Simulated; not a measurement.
## Energy of BN along a strain of the cell

System: BN (4 atoms in the cell).
Method: DFT r2SCAN, scalar-relativistic, plane waves, PAW, no spin polarisation.

The 7 runs differ only in the geometry, by a strain of the cell at fixed fractional positions. Against run 4, the strain is εzz = η. The structure derives from a Materials Project entry.

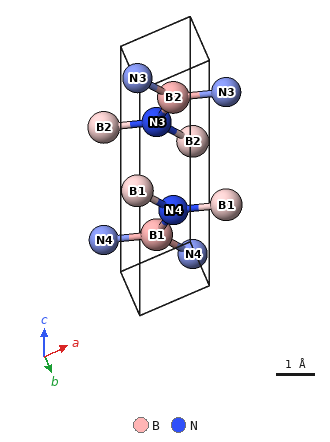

Figure 1. The structure of run 4 (ball-and-stick view of the cell of the calculation, seen at an oblique angle; neighbours outside the cell are drawn fainter; atoms are numbered from 1 in the order of the input).

**Input of run 4**
```yaml
crystal:
  lattice:
    - [2.5009264718, 0.0, 0.0]
    - [-1.2504632359, 2.1658658576, 0.0]
    - [0.0, 0.0, 6.8742626984]
  atoms:
    - { symbol: B, position: [0.3333333333, 0.6666666667, 0.25] }
    - { symbol: B, position: [0.6666666667, 0.3333333333, 0.75] }
    - { symbol: "N", position: [0.3333333333, 0.6666666667, 0.75] }
    - { symbol: "N", position: [0.6666666667, 0.3333333333, 0.25] }
basis:
  ecutwfc: 500
kpoints:
  mp_grid: { grid: [12, 12, 4] }
hamiltonian:
  xc: r2scan
scf:
  occupations: { method: gaussian, width: 0.02 }
output:
  forces: true
  stress: true
  eigenvalues: true
```

Command:
```bash
dft run input.yaml --threads 1 --pin off --max-ram 2560MiB --backend cpu --events-out ev --progress --plain --runs-dir out
```

Run 6 differs from it as follows:
```diff
-    - [0.0, 0.0, 6.8742626984]
+    - [0.0, 0.0, 7.1492332063]
```

**Results, with one run withheld**

| run | strain parameter η (%) | free energy per atom, from the lowest run given (meV) | pressure (GPa) | gap on the mesh (eV) |
| --- | --- | --- | --- | --- |
| 1 | −6.0000 | 3.06 | 0.68 | 4.78 |
| 2 | −4.0000 | 1.26 | 0.39 | 4.83 |
| 3 | −2.0000 | 0.31 | 0.17 | 4.86 |
| 4 | 0.0000 | 0.00 | 0.00 | 4.89 |
| 5 | 2.0000 | 0.18 | −0.12 | 4.92 |
| 6 | 4.0000 | ? | ? | ? |
| 7 | 6.0000 | 1.51 | −0.28 | 4.98 |

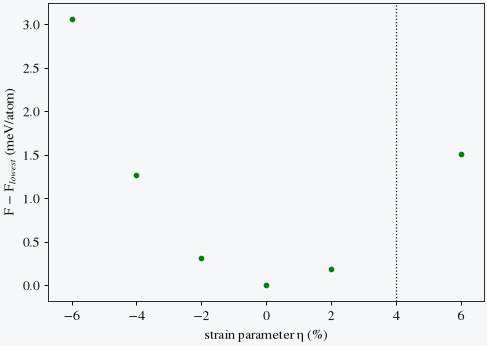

Figure 2. Free energy per atom of the runs given; the dotted line marks run 6.

What should run 6 give?

A cubic polynomial in the coordinate, fitted to the 6 runs given, misses them by at most 0.01 meV per atom. With x = η + 0.6667, it reads F = 0.030927 − 0.10477 x + 0.069917 x² − 0.0031431 x³ (meV per atom). At run 6 it gives 0.75 meV per atom, and the run itself gives 0.72. The fit has its minimum at η = 0.1248 %. The gap on the mesh goes, without turning, from 4.78 eV in run 1 to 4.98 eV in run 7; run 6 has 4.95 eV. These are gaps of this functional on this mesh, which can miss the band edges; they aren't the measured gap.

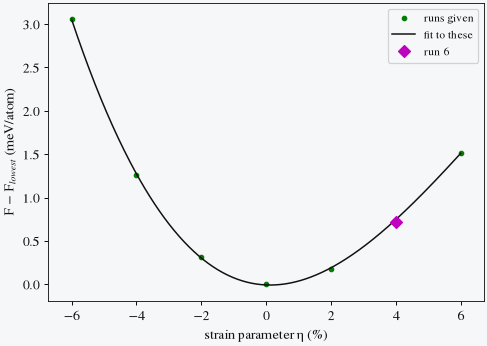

Figure 3. The fit and the withheld run.

**Output, shortened to warnings, some set-up lines, iterations and results (run 6)**
```
Basis set: ecut = 500 eV, 993 PW (Γ), exchange–correlation on 80×80×216 points (64 copies of the dense FFT grid, shifted against one another)
Symmetry: 24 space group operations
k-points: 57 of 576
Initial density: superposition of atomic densities (neutral atoms: chi_scale 0, normalization atom), corrected by the library's trained network
[...]
SCF iter   1: F=—  HF=-1088.114720 eV  |F-HF|=—  |Δ(HF+E_count)|=         —  Δρ=8.27e-3  dr2=1.88e-2  dr2_τ=6.92e-1  ethr=1.77e-3  ⟨swp⟩=6.6  Hψ=4407  notcnv=0
SCF iter   2: F=—  HF=-1088.246603 eV  |F-HF|=—  |Δ(HF+E_count)|=   1.32e-1  Δρ=5.00e-3  dr2=4.16e-3  dr2_τ=2.97e-4  ethr=1.17e-4  ⟨swp⟩=2.8  Hψ=1913  notcnv=0
SCF iter   3: F=—  HF=-1088.246409 eV  |F-HF|=—  |Δ(HF+E_count)|=   1.94e-4  Δρ=8.84e-4  dr2=2.36e-4  dr2_τ=1.12e-4  ethr=2.60e-5  ⟨swp⟩=3.0  Hψ=1366  notcnv=0
SCF iter   4: F=—  HF=-1088.246381 eV  |F-HF|=—  |Δ(HF+E_count)|=   2.88e-5  Δρ=2.92e-4  dr2=2.45e-5  dr2_τ=2.01e-6  ethr=1.48e-6  ⟨swp⟩=2.0  Hψ=1090  notcnv=0
SCF iter   5: F=—  HF=-1088.246374 eV  |F-HF|=—  |Δ(HF+E_count)|=   6.81e-6  Δρ=1.08e-4  dr2=2.72e-6  dr2_τ=2.73e-7  ethr=1.53e-7  ⟨swp⟩=2.0  Hψ=1114  notcnv=0
SCF iter   6: F=—  HF=-1088.246375 eV  |F-HF|=—  |Δ(HF+E_count)|=   7.40e-7  Δρ=4.32e-5  dr2=4.84e-7  dr2_τ=1.03e-8  ethr=1.70e-8  ⟨swp⟩=2.1  Hψ=1034  notcnv=0
SCF iter   7: F=-1088.246375 eV  HF=-1088.246375 eV  |F-HF|=3.36e-10  |Δ(HF+E_count)|=   4.12e-8  Δρ=6.28e-6  dr2=8.33e-9  dr2_τ=3.99e-10  ethr=6.25e-10  ⟨swp⟩=5.8  Hψ=3289  …
SCF 1 converged in 7 iterations: F = -1088.246375 eV  dr2 = 8.33e-9
SCF converged after 7 iterations
Free energy (F): -1088.246375 eV
Harris-Foulkes:  -1088.246375 eV  (|F-HF|=3.36e-10)
Internal energy: -1088.246375 eV  (E = F + TS)
E sigma→0 (E₀):  -1088.246375 eV
Fermi energy:    6.220701 eV
--- Per-component energies (eV) ---
  E_band       = -59.681233
  E_kinetic    = 367.182208
  E_local      = -771.011237  (includes V_loc(G=0)·N_el)
  E_nonlocal   = 114.131750
  E_hartree    = 257.464174
  E_xc         = -181.928719
  E_vxc        = -252.378834  (∫ρ·V_xc dr)
  E_paw        = -419.675468  (= ΣΔE_a)
  E_vpaw       = -47.046861  (= ΣTr[D̂ρ^β])
  E_aug_tail   = 0.000044  (compensation charges beyond the density's cutoff)
  E_vtau       = 14.514167  (kinetic-family band-sum trace: ∫τ·v_τ [+ j·A + Jᵃ·Aᵃ] dr)
  E_ewald      = -454.313114
  E_core_change = -0.096013  (= ΣΔE_core)
  E_smearing   = -0.000000  (= −TS)
  E_closure    = 0.000000  (closes the sum)
  Σ components = -1088.246375   (vs F -1088.246375, Δ=0.00e0)
--- Forces (eV/Å), atoms counted from 1 ---
  atom   1  B      0.00000000    -0.00000000     0.00000000
  atom   2  B      0.00000000     0.00000000     0.00000000
  atom   3  N      0.00000000    -0.00000000     0.00000000
  atom   4  N     -0.00000000     0.00000000     0.00000000
  max |Σ_I F_I| component: 1.20e-16 eV/Å
--- Stress (GPa, compression-positive) ---
       -0.031083      -0.000000       0.000000
       -0.000000      -0.031083       0.000000
        0.000000       0.000000      -0.585394
  P = ⅓ Tr σ = -0.2159 GPa (-2.159 kbar)
```

Timing: 7 timed runs behind this (r2SCAN single point; inputs of 4 atoms) took 3.7 to 4.3 s of wall time each (median 4.1 s), on one thread of Arm Neoverse V1. The hosts were shared with other jobs. The program was a development build.
